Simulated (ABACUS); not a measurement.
# GaP: single-point calculation at one volume of an equation of state (part 1 of 2)

- system: GaP (P6₃mc, 4 atoms in the cell)
- method: Kohn-Sham DFT of a periodic cell, r2SCAN, SG15 ONCV 1.2 PBE, no spin polarisation (ABACUS 3.10.1)

The structure derives from a Materials Project entry. It belongs to a series of runs on one base structure; here: volume scaled by 0.98.

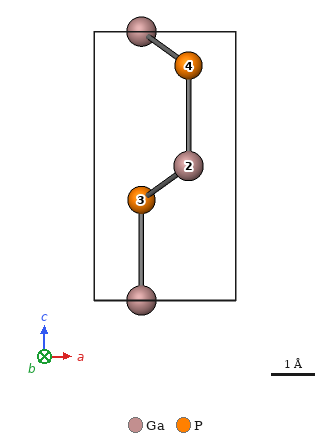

*The structure as given in the input (ball-and-stick view of the cell of the calculation, along the b axis; atoms are numbered from 1 in the order of the input). An atom can appear more than once, as a periodic image.*

### The input
```
INPUT_PARAMETERS
suffix              GaP
calculation         scf
basis_type          pw
pseudo_dir          ./
symmetry            1
dft_functional      MGGA_X_R2SCAN+MGGA_C_R2SCAN
ecutwfc             94
pseudo_rcut         7
nspin               1
nbands              22
ks_solver           dav
smearing_method     fd
smearing_sigma      0.00367493
scf_thr             1e-08
scf_nmax            100
mixing_type         broyden
mixing_beta         0.7
cal_force           1
cal_stress          1
mixing_tau          1
kpar                4
```

### File STRU
```
ATOMIC_SPECIES
Ga 69.7230 Ga_ONCV_PBE-1.2.upf
P 30.9738 P_ONCV_PBE-1.2.upf

LATTICE_CONSTANT
7.2110716049

LATTICE_VECTORS
1.0000000000 0.0000000000 0.0000000000
-0.5000000000 0.8660254038 0.0000000000
0.0000000000 0.0000000000 1.6484633364

ATOMIC_POSITIONS
Cartesian

Ga
0.0
2
0.0000000000 0.5773502692 0.0000898248 1 1 1
0.5000000001 0.2886751346 0.8243214930 1 1 1

P
0.0
2
0.0000000000 0.5773502692 0.6164354630 1 1 1
0.5000000001 0.2886751346 1.4406671312 1 1 1
```

### File KPT
```
K_POINTS
0
Gamma
5 5 3 0 0 0
```

Machine: 4 threads of Intel Xeon @ 2.50GHz (Skylake/Cascade Lake), 32 GiB of memory available, shared host.

Command:
```bash
OMP_NUM_THREADS=1 mpirun -np 4 abacus > log
```

### What the program printed
```
ABACUS v3.10.1

               Atomic-orbital Based Ab-initio Computation at UStc

 ------------------------------------------------------------------------------------

 READING GENERAL INFORMATION
                           global_out_dir = OUT.GaP/
                           global_in_card = INPUT
                               pseudo_dir = ./
                              orbital_dir =
                                    DSIZE = 4
                                    GSIZE = 1

 READING UNITCELL INFORMATION
                                    ntype = 2
                  lattice constant (Bohr) = 7.21107
              lattice constant (Angstrom) = 3.81593

 READING ATOM TYPE 1
                               atom label = Ga
                      L=0, number of zeta = 1
                      L=1, number of zeta = 1
                      L=2, number of zeta = 1
             number of atom for this type = 2

 READING ATOM TYPE 2
                               atom label = P
                      L=0, number of zeta = 1
                      L=1, number of zeta = 1
                      L=2, number of zeta = 1
             number of atom for this type = 2

                        TOTAL ATOM NUMBER = 4
CARTESIAN COORDINATES ( UNIT =       7.211071604900 Bohr ).
    atom                   x                   y                   z     mag                  vx                  vy                  vz
tauc_Ga1            0.0000000000        0.5773502692        0.0000898248  0.0000        0.0000000000        0.0000000000        0.0000000000
tauc_Ga2            0.5000000001        0.2886751346        0.8243214930  0.0000        0.0000000000        0.0000000000        0.0000000000
tauc_P1            0.0000000000        0.5773502692        0.6164354630  0.0000        0.0000000000        0.0000000000        0.0000000000
tauc_P2            0.5000000001        0.2886751346        1.4406671312  0.0000        0.0000000000        0.0000000000        0.0000000000

                          Volume (Bohr^3) = 535.315
                             Volume (A^3) = 79.3254

 Lattice vectors: (Cartesian coordinate: in unit of a_0)
                   +1                  +0                  +0
                 -0.5           +0.866025                  +0
                   +0                  +0            +1.64846
 Reciprocal vectors: (Cartesian coordinate: in unit of 2 pi/a_0)
                   +1            +0.57735                  -0
                   -0             +1.1547                  -0
                   +0                  -0           +0.606626
 The esolver type has been set to : ksdft_pw

                PAO radial cut off (Bohr) = 7

 Read in pseudopotential file is Ga_ONCV_PBE-1.2.upf
                     pseudopotential type = NC
          exchange-correlation functional = PBE
                 nonlocal core correction = 0
                        valence electrons = 13
                                     lmax = 2
                           number of zeta = 0
                     number of projectors = 6
                           L of projector = 0
                           L of projector = 0
                           L of projector = 1
                           L of projector = 1
                           L of projector = 2
                           L of projector = 2
 XC functional updated to : MGGA_X_R2SCAN+MGGA_C_R2SCAN
          exchange-correlation functional = MGGA_X_R2SCAN+MGGA_C_R2SCAN
                PAO radial cut off (Bohr) = 7

 Read in pseudopotential file is P_ONCV_PBE-1.2.upf
                     pseudopotential type = NC
          exchange-correlation functional = PBE
                 nonlocal core correction = 0
                        valence electrons = 5
                                     lmax = 1
                           number of zeta = 0
                     number of projectors = 4
                           L of projector = 0
                           L of projector = 0
                           L of projector = 1
                           L of projector = 1
 XC functional updated to : MGGA_X_R2SCAN+MGGA_C_R2SCAN
          exchange-correlation functional = MGGA_X_R2SCAN+MGGA_C_R2SCAN
     initial pseudo atomic orbital number = 0

 SETUP THE ELECTRONS NUMBER
            electron number of element Ga = 13
      total electron number of element Ga = 26
             electron number of element P = 5
       total electron number of element P = 10
            AUTOSET number of electrons:  = 36
                           occupied bands = 18
                                   NBANDS = 22
                                   NLOCAL = 36

%%%%%%%%%%%%%%%%%%%%%%%%%%%%%%%%%%%%%%%%%%%%%%%%%%%%%%%%%%%%%%%%%%%%%%%%%%%%%%%%%%%%%%%%%%%%%%%%%%%%%%%%%%
 Warning: the number of valence electrons in pseudopotential > 3 for Ga: [Ar] 3d10 4s2 4p1
 Pseudopotentials with additional electrons can yield (more) accurate outcomes, but may be less efficient.
 If you're confident that your chosen pseudopotential is appropriate, you can safely ignore this warning.
%%%%%%%%%%%%%%%%%%%%%%%%%%%%%%%%%%%%%%%%%%%%%%%%%%%%%%%%%%%%%%%%%%%%%%%%%%%%%%%%%%%%%%%%%%%%%%%%%%%%%%%%%%

 SETUP THE PLANE WAVE BASIS
 energy cutoff for charge/potential (unit:Ry) = 376
            fft grid for charge/potential = [ 45, 45, 75 ]
                        fft grid division = [ 1, 1, 1 ]
        big fft grid for charge/potential = [ 45, 45, 75 ]
                                     nbxx = 151875
                                     nrxx = 151875

 SETUP PLANE WAVES FOR CHARGE/POTENTIAL
                    number of plane waves = 65965
                         number of sticks = 1345

 PARALLEL PW FOR CHARGE/POTENTIAL
     PROC   COLUMNS(POT)             PW
        1           1345          65965
 --------------- sum -------------------
        1           1345          65965
                            number of |g| = 3472
                                  max |g| = 495.221
                                  min |g| = 0

----------- Double Check Mixing Parameters Begin ------------
mixing_type: broyden
mixing_beta: 0.7
mixing_gg0: 1
mixing_gg0_min: 0.1
mixing_ndim: 8
----------- Double Check Mixing Parameters End ------------

 LATTICE VECTORS: (CARTESIAN COORDINATE: IN UNIT OF A0)
                   +1                  +0                  +0
                 -0.5           +0.866025                  +0
                   +0                  +0            +1.64846
                       right hand lattice = 1
                                   NORM_A = 1
                                   NORM_B = 1
                                   NORM_C = 1.64846
                           ALPHA (DEGREE) = 90
                           BETA  (DEGREE) = 90
                           GAMMA (DEGREE) = 120

 The lattice vectors have been changed (STRU_SIMPLE.cif)

(for optimal symmetric configuration:)
                             BRAVAIS TYPE = 4
                     BRAVAIS LATTICE NAME = 04. Hexagonal cell
                                    ibrav = 4
                                    IBRAV = 4
                                  BRAVAIS = HEXAGONAL CELL
                       LATTICE CONSTANT A = 1
                                C/A RATIO = 1.64846
Original cell was already a primitive cell.
                        ROTATION MATRICES = 24
              PURE POINT GROUP OPERATIONS = 6
                   SPACE GROUP OPERATIONS = 12
                                       C2 = 0
                                       C3 = 2
                                       C4 = 0
                                       C6 = 0
                                       S1 = 3
                                       S3 = 0
                                       S4 = 0
                                       S6 = 0
                              POINT GROUP = C_3v
                                       C2 = 1
                                       C3 = 2
                                       C4 = 0
                                       C6 = 2
                                       S1 = 6
                                       S3 = 0
                                       S4 = 0
                                       S6 = 0
               POINT GROUP IN SPACE GROUP = C_6v

 SETUP K-POINTS
                                    nspin = 1
                   Input type of k points = Monkhorst-Pack(Gamma)
                                   nkstot = 75
                       right hand lattice = 1
(for reciprocal lattice: )
                             BRAVAIS TYPE = 4
                     BRAVAIS LATTICE NAME = 04. Hexagonal cell
                                    ibrav = 4
                       right hand lattice = 1
(for k-lattice: )
                             BRAVAIS TYPE = 4
                     BRAVAIS LATTICE NAME = 04. Hexagonal cell
                                    ibrav = 4
                       right hand lattice = 1
                        ROTATION MATRICES = 24
                               nkstot_ibz = 10
K-POINTS REDUCTION ACCORDING TO SYMMETRY
     IBZ    DIRECT_X    DIRECT_Y    DIRECT_Z  WEIGHT  ibz2bz
       1  0.00000000  0.00000000  0.00000000  0.0133       0
       2 -0.20000000  0.20000000  0.00000000  0.0800       1
       3 -0.40000000  0.40000000  0.00000000  0.0800       2
       4 -0.20000000  0.40000000  0.00000000  0.0800       6
       5  0.40000000  0.40000000  0.00000000  0.0800       7
       6  0.00000000  0.00000000  0.33333333  0.0267      25
       7 -0.20000000  0.20000000  0.33333333  0.1600      26
       8 -0.40000000  0.40000000  0.33333333  0.1600      27
       9 -0.20000000  0.40000000  0.33333333  0.1600      31
      10  0.40000000  0.40000000  0.33333333  0.1600      32

                               nkstot now = 10
[... K-POINTS DIRECT COORDINATES: 10 rows ...]

           k-point number in this process = 3
       minimum distributed K point number = 2
[... stars of the k points ...]

[... K-POINTS CARTESIAN COORDINATES: 3 rows ...]

[... K-POINTS DIRECT COORDINATES: 3 rows ...]

 SETUP PLANE WAVES FOR WAVE FUNCTIONS
     energy cutoff for wavefunc (unit:Ry) = 94
              fft grid for wave functions = [ 45, 45, 75 ]
                    number of plane waves = 9273
                         number of sticks = 367

 PARALLEL PW FOR WAVE FUNCTIONS
     PROC   COLUMNS(POT)             PW
        1            367           9273
 --------------- sum -------------------
        1            367           9273

 SETUP NONLOCAL PSEUDOPOTENTIALS IN PLANE WAVE BASIS
 Ga non-local projectors:
 projector 1 L=0
 projector 2 L=0
 projector 3 L=1
 projector 4 L=1
 projector 5 L=2
 projector 6 L=2
 P non-local projectors:
 projector 1 L=0
 projector 2 L=0
 projector 3 L=1
 projector 4 L=1
      TOTAL NUMBER OF NONLOCAL PROJECTORS = 52

 Init Non-Local PseudoPotential table :
 Init Non-Local-Pseudopotential done.

                                     npwx = 8242

 -------------------------------------------
 SELF-CONSISTENT
 -------------------------------------------
                                 init_chg = atomic

 PW ALGORITHM --------------- ION=   1  ELEC=   1--------------------------------

 Notice: Threshold on eigenvalues was too large.
 hsover_error=0.36 > DRHO=0.262193
 Origin diag ethr = 0.01
 New diag ethr = 0.000728313

 Density error is 0.229561019954
                          Error Threshold = 0.000728313459992
----------------------------------------------------------
     Energy           Rydberg                 eV
```
